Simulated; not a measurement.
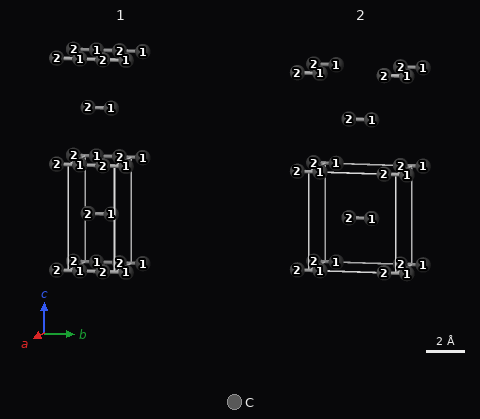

Two geometries of crystalline C (set up in Immm) (coarse preliminary run), drawn at one scale. One is the start of a relaxation, the other its converged end. The picture is a ball-and-stick view of the conventional cell (2 times the calculation's cell), repeated 1 × 1 × 2 with one cell outlined, seen slightly off an axis. Lengths and directions refer to the drawn axes.

Level of theory: DFT PBE, scalar-relativistic, plane waves, PAW. Settings: plane-wave cutoff 420 eV; k-point mesh 8 × 8 × 8; occupations gaussian; smearing width 0.1 eV; no spin polarisation; cell and atoms relaxed; force threshold 0.05 eV/Å; at most 60 steps.

Which one is relaxed?

Answer. Structure 1 is the relaxed one. Case: 2 of 2 Li taken out, relaxed. The energy falls by 3407 meV per atom in 19 accepted moves (21 points after the start). The largest force component goes from 2.5 to 0.0025 eV/Å. Pressure: 0.04 GPa at the start and 0.04 GPa at the end. At 2 points the geometry stayed and the basis and grid were re-selected for the new cell (energy shift of 1.0 meV per atom at most each time). The largest moves relative to the cell, 0.31 Å, are those of C1 and C2. C1 goes along +b. The drawn cell changes as follows: a 3.631 → 3.728 Å (+2.7 %), b 4.831 → 2.569 Å (−46.8 %), c 5.372 → 5.774 Å (+7.5 %); the volume changes by −41.3 %. Near-neighbour distances that change, for instance: C1–C2 3.573 → 1.283 Å, C1–C2 (another image) 1.258 → 1.287 Å. New near contacts form: C1–C2 (3.57 → 1.28 Å). The space group (tolerance 0.01 Å) goes from Immm (No. 71) to Cmmm (No. 65).

Cost: the PBE cell relaxation behind this (2 atoms in its input) needed 25 s on 2 threads of Arm Neoverse V2, with a peak memory of 0.41 GiB. Command: `dft run input.yaml --threads 2 --pin off --max-ram 5120MiB --backend cpu --events-out ev --progress --plain --runs-dir out`. The host was shared, and the program was a development build.
